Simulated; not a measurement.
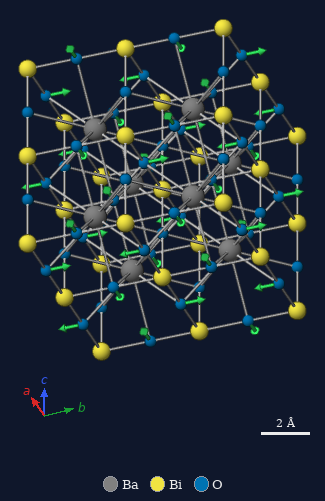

One vibrational mode of crystalline BaBiO3 at the zone centre. Displacements are drawn as green arrows; their common scale and sign are arbitrary. A ball-and-stick model of the conventional cell (4 times the calculation's cell), seen from a free direction. Lengths and directions refer to the drawn axes.

Theory: DFT PBE, scalar-relativistic, plane waves, PAW. Settings: plane-wave cutoff 420 eV; k-point mesh 8 × 8 × 8; occupations fermi dirac; smearing width 0.15 eV; no spin polarisation.

The frequencies depend somewhat on the k-mesh and the smearing.

Describe the mode and give its frequency.

This is the T₁g mode (triply degenerate; one member of the set is drawn) at 16.3i meV, the lowest optical level, silent by symmetry (neither infrared- nor Raman-active). The Ba and Bi (4a) and Bi (4b) atoms stay at rest; atoms of one kind move against one another, with no net shift of their sublattice. The frequency is imaginary, so the structure is unstable against this distortion. Freezing in the drawn pattern lowers the space group from Fm-3m to I4/m (No. 87).

Run time: the PBE phonon run behind this needed 22 min on 4 threads (processor not recorded). The command was `dft run input.yaml --threads 4 --pin off --max-ram 12288MiB --backend cpu --events-out ev --progress --plain --runs-dir out`. The program was a development build.
